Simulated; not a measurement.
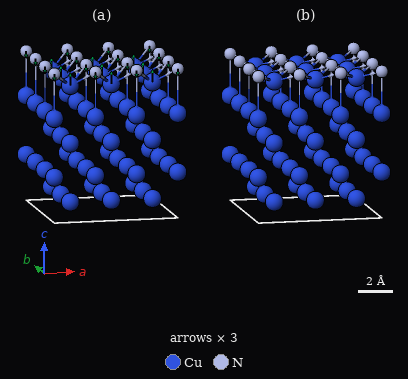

The structure of a slab of composition Cu$_{5}$N (cut from the Fm-3m phase) before (left) and after (right) a constrained relaxation, at one scale. The green arrows give the displacements, magnified 3 times.

A ball-and-stick model of the 3 × 3 repeat of the cell, outlined in the plane, without the vacuum, seen slightly off an axis.

Case: N put over a Cu atom of a lower plane. The slab is the (1 0 0) face of Cu with N on it. 2 atoms are held fixed.

The calculation used DFT PBEsol, scalar-relativistic, plane waves, PAW. Set-up: plane-wave cutoff 420 eV; k-point mesh 11 × 11 × 1; occupations gaussian; smearing width 0.1 eV; no spin polarisation; dipole correction; atoms relaxed in a fixed cell; force threshold 0.03 eV/Å; at most 70 steps.

### Summarise the run.

Over 4 geometry steps the energy falls by 0.389 eV per cell of the calculation. Largest force component left free by the constraints: 2.1 eV/Å at the start, 0.0095 eV/Å at the end. The largest move is that of a Cu atom, 0.27 Å along the normal (+c). Largest moves by element: Cu 0.27 Å, N 0.16 Å. The lattice vectors keep their values. Near-neighbour distances that change, for instance: Cu–Cu 2.479 → 2.676 Å, Cu–N 2.033 → 1.864 Å, Cu–N 2.704 → 2.546 Å, Cu–Cu 2.520 → 2.531 Å. Among the angles between lasting bonds that change: N–Cu–N 122.4° → 145.7°, Cu–N–Cu 122.4° → 145.7°, Cu–N–Cu 76.6° → 85.0°.

Limits of the set-up: the periodic images lie only 2.5 Å apart, so the values are limited by the cell's size.

Timing: the PBEsol relaxation behind this (6 atoms in its input) took 97 s of wall time on one thread of Intel Xeon 6975P-C (Granite Rapids), with a peak memory of 0.53 GiB. Launch command: `dft run input.yaml --threads 1 --pin off --max-ram 2560MiB --backend cpu --events-out ev --progress --plain --runs-dir out`. The host was shared, so the time is rough. The program was a development build.
